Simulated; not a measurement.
## Electronic structure of AlAs in real space

Input file:

```
crystal:
  lattice:
    - [4.002394052, 0.0, 0.0]
    - [-2.001197026, 3.466174925, 0.0]
    - [0.0, 0.0, 6.577805]
  atoms:
    - { symbol: Al, position: [0.33333333, 0.66666667, 0.000683] }
    - { symbol: Al, position: [0.66666667, 0.33333333, 0.500683] }
    - { symbol: As, position: [0.33333333, 0.66666667, 0.375317] }
    - { symbol: As, position: [0.66666667, 0.33333333, 0.875317] }
basis:
  ecutwfc: 420
kpoints:
  mp_grid: { grid: [12, 12, 4] }
hamiltonian:
  xc: pbe
scf:
  occupations: { method: gaussian, width: 0.02 }
output:
  forces: true
  stress: true
  eigenvalues: true
  write_density: true
  write_potential: true
  elf: true
  volumetric_format: npy
relax:
  adjacent_minimum: "off"
  f_tol: 0.005
  max_steps: 80
  cell: { stress_tol: 0.05 }
```

Run with:

```sh
dft run input.yaml --threads 2 --pin off --max-ram 5120MiB --backend cpu --events-out ev --progress --plain --runs-dir out
```

Below, planes, directions and counts refer to the conventional cell (a = 4.04 Å, b = 4.04 Å, c = 6.64 Å, α = 90.00°, β = 90.00°, γ = 120.00°).

The fields are those of the run's last geometry, not of the input's.

Space group P6₃mc; a cell that goes back to a database of computed crystals (as listed there, or changed since), not necessarily the ambient phase.

All numbers below come from DFT PBE, scalar-relativistic, plane waves, PAW.

In a PAW calculation such maps are meaningful between the atoms, not at the nuclei.

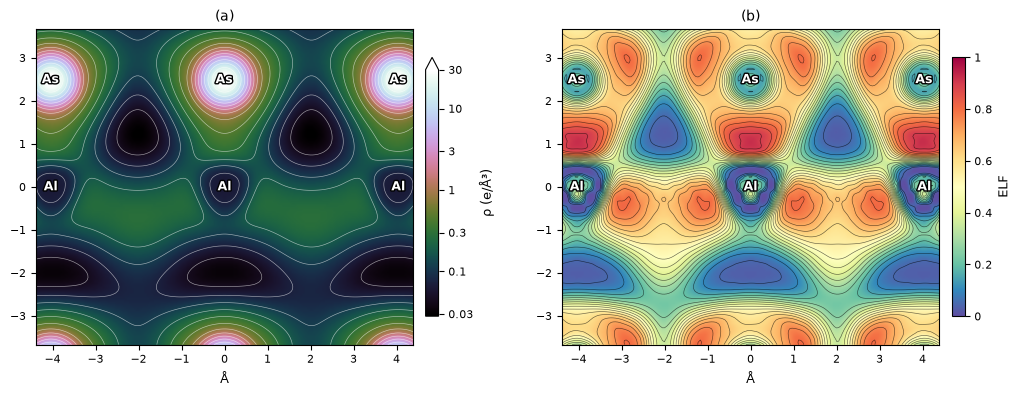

Figure 1. (a) valence charge density (pseudo); (b) electron localisation function on the (100) plane of the conventional cell.

Read the bonding off the picture.

The plane passes through Al and As nuclei.
Al–As (2.49 Å): the density is about 0.46 e/Å³ at the midpoint; the ELF peaks at about 0.95 between the atoms (a shared electron pair).
Between the atoms the lowest density in this plane is 0.03 e/Å³.

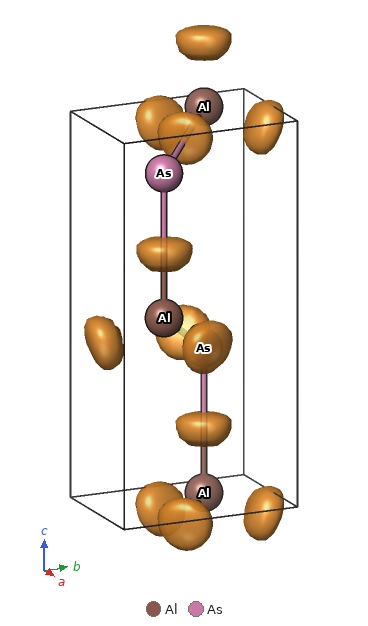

Figure 2. Isosurface of the ELF at 0.85 (orange), seen slightly off an axis. Only the valence region is drawn (cores and ρ < 0.01 e/Å³ removed). Sticks mark near contacts.

Describe the localisation domains.

The ELF exceeds this value in eight regions between bonded Al–As atoms (shared pairs), counted in one cell of 4 atoms. Regions shared between cells count once. Along the contacts the grid gives the following. Al–As (2.48 Å): the ELF peaks at about 0.90 between the atoms; localised, covalent bonding.

Metal or insulator at this level of theory?

It is gapped, with a Kohn–Sham gap of 1.7 eV at the computed k-points, an upper bound to the gap of this method.
